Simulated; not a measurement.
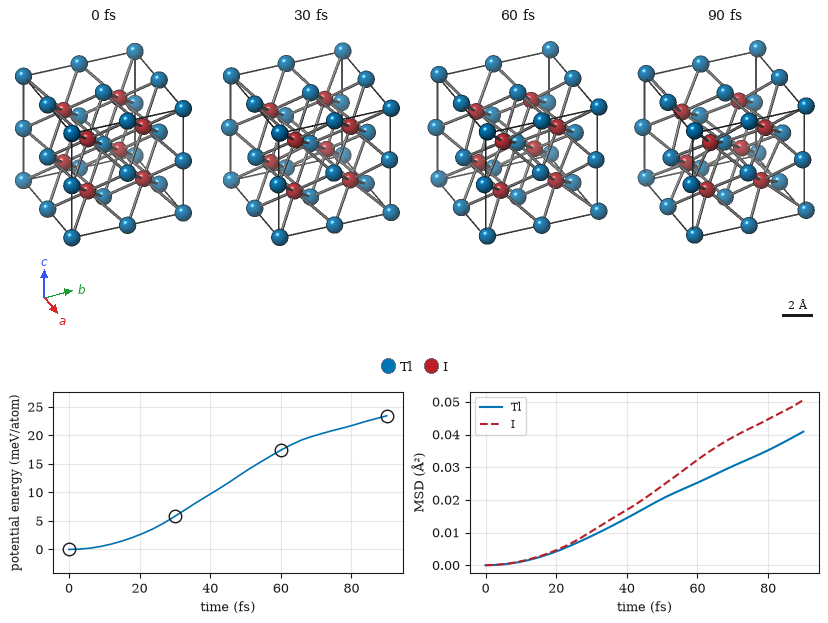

Molecular dynamics of a 16-atom cell of TlI (built on the measured structure type), 90 fs long. Frames and the history of the run. Style: ball-and-stick. Shown: the simulation cell, from a free direction. Bonds to atoms that aren't drawn are left out.

Theory: DFT, PBE, plane waves, PAW. Settings: plane-wave cutoff 420 eV; k-point mesh 2 × 2 × 2; Fermi-Dirac smearing 0.069 eV; Langevin thermostat (NVT); set temperature 800 K; time step 3 fs.

Describe the run.

The mean temperature in the second half is 521 K (standard deviation 46 K). That is still far from the set 800 K: the thermostat hasn't settled it within this run. The potential energy still changes at the end, so equilibrium isn't shown. The potential energy in the second half lies on average 18.6 meV per atom above the first frame. In the second half of the run the atoms are, in the root-mean-square, this far from where they began (common drift taken out): I 0.19 Å, Tl 0.17 Å. The run lasts only 90 fs, too short to tell vibration from diffusion.

Cost: 4.9 min on 4 threads of Arm Neoverse V1 (shared host), peak memory 2.3 GiB.
